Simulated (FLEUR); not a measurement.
# A series of single points on CaF₂

System: CaF₂ (Fm-3m, 3 atoms in the cell).
Method: Kohn-Sham DFT of a periodic cell, PBEsol, all-electron, no spin polarisation (FLEUR MaX-R8.1 (later development tree)).

The 7 runs differ only in the geometry, by an even scaling of the cell at fixed fractional positions. The structure derives from an entry of the Crystallography Open Database.

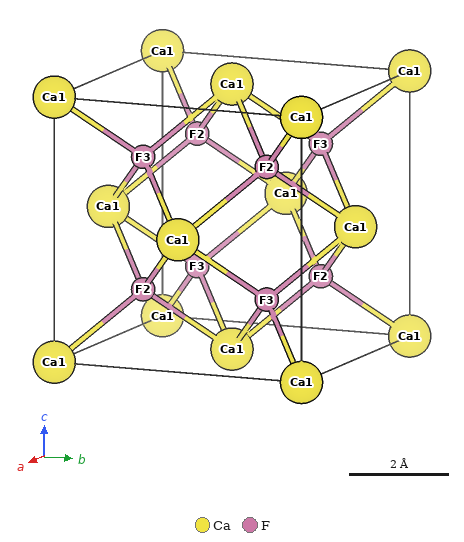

Figure 1. The structure of run 4 (ball-and-stick view of the cell 4 times as large as that of the calculation, set on its symmetry axes, seen slightly off an axis; atoms are numbered from 1 in the order of the input). An atom can appear more than once, as a periodic image.

**Input of run 4**
```
<?xml version="1.0" encoding="UTF-8" standalone="no"?>
<fleurInput fleurInputVersion="0.39">
   <comment>
      CaF2                                                                                                
   </comment>
   <calculationSetup>
      <cutoffs Kmax="4.32" Gmax="13.4" GmaxXC="13.4" numbands="0"/>
      <scfLoop itmax="60" minDistance="0.00001" maxIterBroyd="15" imix="Anderson" alpha="0.05" precondParam="0.0" spinf="2.0" sdNocoIR="T"/>
      <coreElectrons ctail="T" frcor="F" kcrel="0" coretail_lmax="0"/>
      <xcFunctional name="PBEs" relativisticCorrections="F"/>
      <magnetism jspins="1"/>
      <soc l_soc="F" theta="0.0" phi="0.0" spav="F"/>
      <expertModes spex="0" secvar="F"/>
      <geometryOptimization l_f="T" forcealpha="1.0" forcemix="BFGS" epsdisp="0.0005" epsforce="0.0002"/>
      <ldaU l_linMix="F" mixParam="0.05" spinf="1.0"/>
   </calculationSetup>
   <cell>
      <bzIntegration valenceElectrons="24.0" mode="hist" fermiSmearingEnergy="0.00183747">
         <kPointListSelection listName="default-1"/>
         <!-- k-points included here -->
         <xi:include xmlns:xi="http://www.w3.org/2001/XInclude" href="kpts.xml"> </xi:include>
      </bzIntegration>
      <!-- symmetry operations included here -->
      <xi:include xmlns:xi="http://www.w3.org/2001/XInclude" href="sym.xml"> </xi:include>
      <bulkLattice scale="1.0">
         <bravaisMatrix>
            <row-1>    0.0000000000000000     5.1608420462825997     5.1608420462825997</row-1>
            <row-2>    5.1608420462825997     0.0000000000000000     5.1608420462825997</row-2>
            <row-3>    5.1608420462825997     5.1608420462825997     0.0000000000000000</row-3>
         </bravaisMatrix>
      </bulkLattice>
   </cell>
   <atomSpecies>
      <species name="Calcium (Ca)" element="Ca" atomicNumber="20">
         <mtSphere radius="2.27" gridPoints="777" logIncrement="0.015"/>
         <atomicCutoffs lmax="9" lnonsphr="9"/>
         <electronConfig flipSpins="F">
            <coreConfig>(1s1/2) (2s1/2) (2p1/2) (2p3/2)</coreConfig>
            <valenceConfig>(3s1/2) (3p1/2) (3p3/2) (4s1/2)</valenceConfig>
         </electronConfig>
         <energyParameters s="4" p="3" d="3" f="4"/>
         <lo type="SCLO" l="0" n="3" eDeriv="0"/>
         <lo type="HELO" l="1" n="4" eDeriv="0"/>
         <lo type="HELO" l="1" n="4" eDeriv="1"/>
         <lo type="SCLO" l="2" n="3" eDeriv="2"/>
         <lo type="SCLO" l="3" n="4" eDeriv="2"/>
      </species>
      <species name="Fluorine (F)" element="F" atomicNumber="9">
         <mtSphere radius="1.74" gridPoints="593" logIncrement="0.018"/>
         <atomicCutoffs lmax="8" lnonsphr="8"/>
         <electronConfig flipSpins="F">
            <coreConfig>(1s1/2)</coreConfig>
            <valenceConfig>(2s1/2) (2p1/2) (2p3/2)</valenceConfig>
            <stateOccupation state="(2p1/2)" spinUp="0.833333" spinDown="0.833333"/>
            <stateOccupation state="(2p3/2)" spinUp="1.666667" spinDown="1.666667"/>
         </electronConfig>
         <energyParameters s="2" p="2" d="3" f="4"/>
         <lo type="SCLO" l="0" n="2" eDeriv="2"/>
         <lo type="SCLO" l="1" n="2" eDeriv="2"/>
         <lo type="SCLO" l="2" n="3" eDeriv="2"/>
      </species>
   </atomSpecies>
   <atomGroups>
      <atomGroup species="Calcium (Ca)">
         <relPos label="                   1">.0000000000 .0000000000 .0000000000</relPos>
         <force calculate="T" relaxXYZ="TTT"/>
      </atomGroup>
      <atomGroup species="Fluorine (F)">
         <relPos label="                   2">-1.000/4.000 -1.000/4.000 -1.000/4.000</relPos>
         <relPos label="                   3">1.000/4.000 1.000/4.000 1.000/4.000</relPos>
         <force calculate="T" relaxXYZ="TTT"/>
      </atomGroup>
   </atomGroups>
   <output dos="F" band="F" slice="F">
      <checks vchk="F" cdinf="F"/>
      <bandDOS minEnergy="-.5*Htr" maxEnergy="0.5*Htr" sigma="0.015" storeEVData="T"/>
      <vacuumDOS vacdos="F" integ="F" star="F" nstars="0" locx1="0.0" locy1="0.0" locx2="0.0" locy2="0.0" nstm="0" tworkf="0.0"/>
      <unfoldingBand unfoldBand="F" supercellX="1" supercellY="1" supercellZ="1"/>
      <plotting iplot="0" polar="F">
         <plot TwoD="T" vec1="  1.0  0.0  0.0" vec2="  0.0  1.0  0.0" vec3="  0.0  0.0  1.0" zero="  0.0  0.0  0.0" file="plot"/>
      </plotting>
      <chargeDensitySlicing numkpt="0" minEigenval="0.0" maxEigenval="0.0" nnne="0" pallst="F"/>
      <specialOutput eonly="F"/>
      <moessbauerParams electricFieldGradient="T" isomerShift="T" coreHyperfine="T" valenceHyperfine="T"/>
      <magneticCircularDichroism mcd="F" energyLo="-10.0" energyUp="0.0"/>
   </output>
  <!-- We include the file relax.xml here to enable relaxations (see documentation) -->
  <xi:include xmlns:xi="http://www.w3.org/2001/XInclude" href="relax.xml"> <xi:fallback/> </xi:include>
</fleurInput>
```

Command:
```bash
inpgen -f crystal.txt -profile fastHighL; mpirun -n 4 fleur_MPI -pe_per_kpt 1
```

Lattice vectors (Å) and fractional positions of run 4:
```
   0.000000    2.731000    2.731000
   2.731000    0.000000    2.731000
   2.731000    2.731000    0.000000
Ca  0.000000  0.000000  0.000000
F   0.750000  0.750000  0.750000
F   0.250000  0.250000  0.250000
```

Run 2 has the same physical settings and fractional positions; its lattice vectors (Å) are:
```
   0.000000    2.694090    2.694090
   2.694090    0.000000    2.694090
   2.694090    2.694090    0.000000
```

**Results, with one run withheld**

```tsv
run	volume per atom (Å³)	free energy per atom, from the lowest run given (meV)	gap on the mesh (eV)
1	12.764	5.45	7.47
2	13.036	?	?
3	13.308	0.00	7.22
4	13.579	2.00	7.10
5	13.851	6.70	6.99
6	14.122	13.22	6.88
7	14.394	22.41	6.77
```

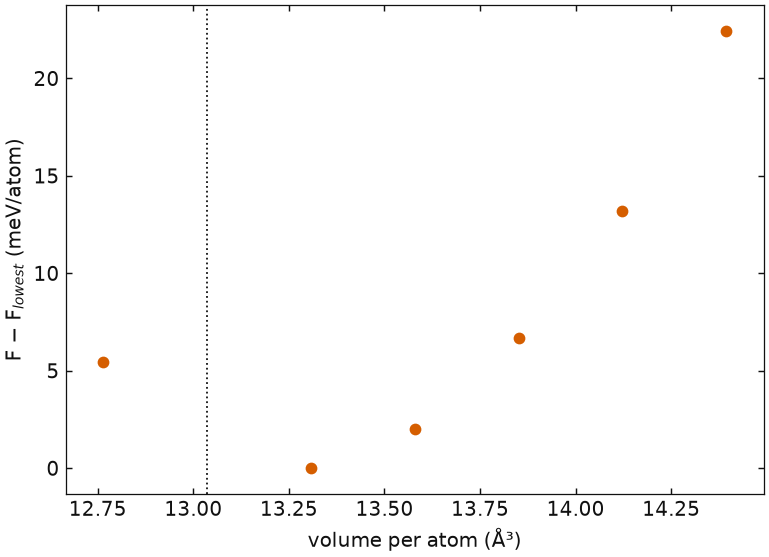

Figure 2. Free energy per atom of the runs given; the dotted line marks run 2.

Estimate the energy of run 2 from the others.

A cubic polynomial in V^(−2/3) (the Birch–Murnaghan form), fitted to the 6 runs given, misses them by at most 0.18 meV per atom. With x = V^(−2/3) − 0.17507 Å⁻², it reads F = 2.958 − 1714.3 x + 2.4723e+05 x² + 6.1615e+05 x³ (meV per atom). At run 2 it gives 1.08 meV per atom, and the run itself gives 1.05. The fit has its minimum at 13.261 Å³ per atom, where V d²F/dV² gives 86.8 GPa: the bulk modulus at this level, since symmetry fixes the shape and the positions. The gap on the mesh goes, without turning, from 7.47 eV in run 1 to 6.77 eV in run 7; run 2 has 7.34 eV. These are gaps of this functional on this mesh, which can miss the band edges; they aren't the measured gap.

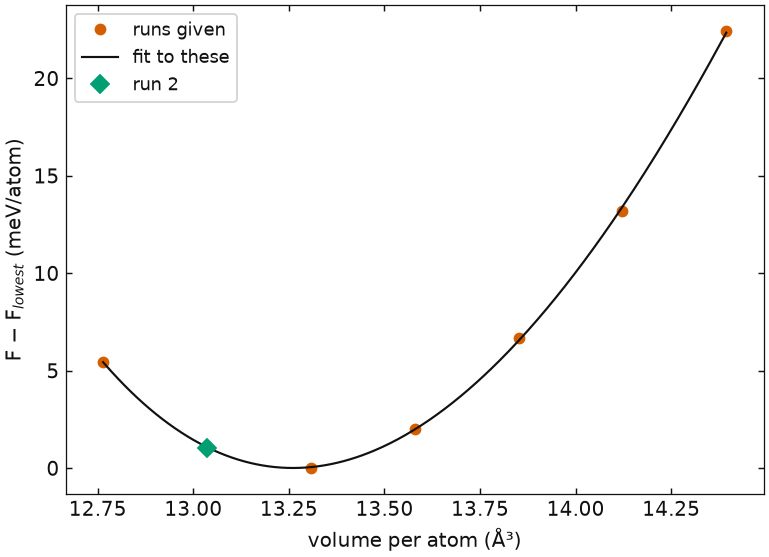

Figure 3. The fit and the withheld run.

**Output (run 2)**
```
Welcome to FLEUR        (www.flapw.de)
      MaX-Release 8.1          (www.max-centre.eu)

 ========== k-point set info ==========
 Selected k-point list: default-1
 k-point list type: mesh
 8 x 8 x 8
 Number of k points: 29

 ------------Calculation Setup---------------------------
 Number of MPI-tasks      :            4
 Number of PE/node        :            4
 Number of OMP-threads    :            1
 Using exactly            1  PE per kpt
 Using exactly            1  PE per kpt
 Using exactly            1  PE per kpt
 Using exactly            1  PE per kpt
 k-points in parallel     :            4
 pe's per k-point         :            1
 No of k-point loops      :            7
 Info/Warning             : your k-point parallelism is not fully load-balanced
 Eigenvalue solver        :       lapack
 Number of basis functions:          475
 Approximate size of matrices (H+S) per k-point:         0.003 GB
 --------------------------------------------------------

 Iteration:     1   Distance:      15.95175781 me/bohr^3

 Iteration:     2   Distance:      13.63686541 me/bohr^3

 Iteration:     3   Distance:       4.49277360 me/bohr^3

 Iteration:     4   Distance:       4.48449648 me/bohr^3

 Iteration:     5   Distance:       0.65553886 me/bohr^3

 Iteration:     6   Distance:       1.13153119 me/bohr^3

 Iteration:     7   Distance:       0.14624954 me/bohr^3

 Iteration:     8   Distance:       0.09258833 me/bohr^3

 Iteration:     9   Distance:       0.01155464 me/bohr^3

 Iteration:    10   Distance:       0.00182153 me/bohr^3

 Iteration:    11   Distance:       0.00135528 me/bohr^3

 Iteration:    12   Distance:       0.00037051 me/bohr^3

 Iteration:    13   Distance:       0.00036354 me/bohr^3

 Iteration:    14   Distance:       0.00001099 me/bohr^3

 Iteration:    15   Distance:       0.00000106 me/bohr^3

 ********************************************************************
 Run finished successfully
 Stop message:
   all done
 ********************************************************************
```

Wall time of the runs with 3 atoms in the input: PBEsol equation of state (6 runs), 12 to 13 s each; PBEsol single point, 17 s. They ran on 4 MPI ranks of Arm Neoverse V1. The times give a sense of scale, and aren't a controlled comparison. The hosts were shared with other jobs.
